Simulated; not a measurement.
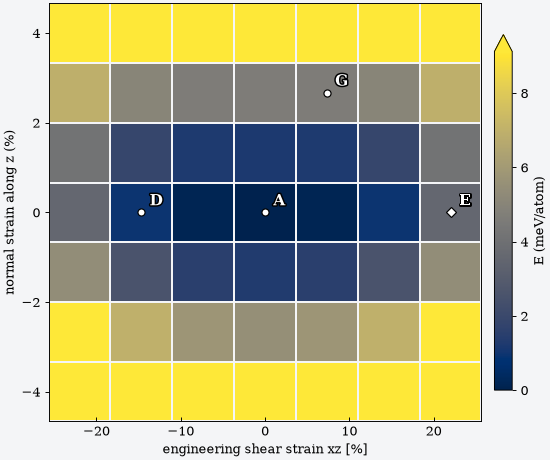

CaZn (Fm-3m, No. 225; 2 atoms in the cell). The energy is mapped over two homogeneous strains (x, y and z along the cube axes). Coordinates scanned: (1) engineering shear strain xz; (2) normal strain along z. Nothing is relaxed (symmetry fixes all fractional coordinates). The scan uses a 7 × 7 grid; 28 points were computed and 21 follow by symmetry. Points are written as (first, second). Energies are in meV/atom, from the lowest grid point. Level of theory: DFT PBE, scalar-relativistic, plane waves, PAW. Settings: cutoff 520 eV, k-mesh 12×12×12, gaussian smearing 0.15 eV, no spin polarisation.

The picture shows one coloured cell a grid point, one colour for all values above the top of the scale, lettered points.

**Is D the lowest point of the computed grid?**

No. D lies 1.0 meV/atom above the lowest grid point, which is at (0.0 %, 0.00 %).

**Which space group has the cell at each letter?**

A: Fm-3m; D: Immm; E: Immm; G: C2/m.

**What kind of point is each of A, G: minimum, saddle, maximum or slope?**

A: minimum; G: on a slope. (In these two coordinates alone; a stationary point may lie a little off the grid point.)

Cost: the run behind this (2 atoms in its input) took 9.2 min of wall time on one thread of Arm Neoverse V2. The command was `dft run input.yaml --threads 1 --pin off --max-ram 2048MiB --backend cpu --events-out ev --progress --plain --runs-dir out`. The host was shared, so the time is rough. The program was a development build.
